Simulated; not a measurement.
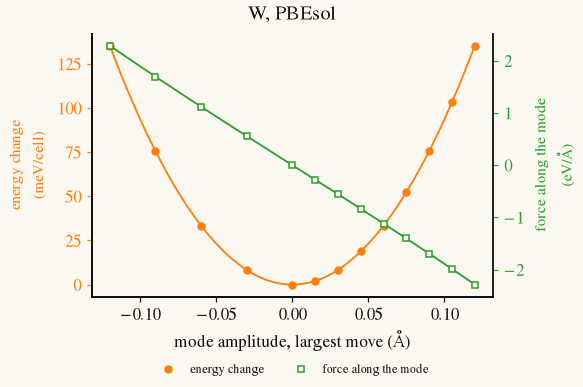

How it was computed, with an electronic-structure code: a normal mode of the cell frozen into a crystal at growing amplitude, by plane-wave density functional theory with PAW datasets, free energies less that of the undisturbed cell; scalar-relativistic. Level: PBEsol, no spin polarisation.

- wave cutoff: 420 eV
- k mesh: 8×8×8
- occupations: Gaussian
- smearing width: 0.15 eV
- k shift: (0, 0, 0) (mesh steps)
- start: relaxed

Structure:
```xyz
8
Lattice="5.0320 0.0000 0.0000 0.0000 5.0320 0.0000 0.0000 0.0000 5.0320" Properties=species:S:1:pos:R:3 pbc="T T T"
W     0.0000    0.0000    0.0000
W     2.5160    2.5160    2.5160
W     0.0000    2.5160    1.2580
W     0.0000    2.5160    3.7740
W     1.2580    0.0000    2.5160
W     3.7740    0.0000    2.5160
W     2.5160    3.7740    0.0000
W     2.5160    1.2580    0.0000
```

Displacement pattern for amplitude 1 (x, y, z for each atom, in the order of the cell):
```tsv
atom	x	y	z
W1	0.21	0.00	0.00
W2	0.21	0.00	0.00
W3	0.39	0.00	0.00
W4	0.39	0.00	0.00
W5	-1.00	0.00	0.00
W6	-1.00	0.00	0.00
W7	0.39	0.00	0.00
W8	0.39	0.00	0.00
```

Caption: Energy change and force along the mode against mode amplitude for W, space group Pm-3n (No. 223).

The points at mode amplitude −0.09, −0.03, 0.06 and 0.12 follow from computed ones by symmetry.

The energy rises on both sides of the starting structure, which is therefore a minimum along this path. The energy change is 135.3 meV/cell at mode amplitude −0.120 Å and 135.3 meV/cell at 0.120 Å; the lowest computed point is at mode amplitude 0.000 Å (0.0 meV/cell), and no other minimum shows. The force along the mode falls from 2.29 eV/Å at mode amplitude −0.120 Å to −2.29 eV/Å at 0.120 Å, and changes sign near 0.000 Å. The harmonic force constant k (E = k x²/2 near the start) is 18.5 eV/Å². The phonon wavenumber is 100 cm⁻¹.

Timing: 9 of the runs behind this (PBEsol single point; inputs of 8 atoms) took 14 to 33 s of wall time each (median 22 s), on 2 threads of Arm Neoverse V2 or Intel Xeon at 2.5 GHz (Skylake/Cascade Lake). Launch command: `dft run input.yaml --threads 2 --pin off --max-ram 5120MiB --backend cpu --events-out ev --progress --plain --runs-dir out`. The hosts were shared, so the times are rough. The program was a development build.
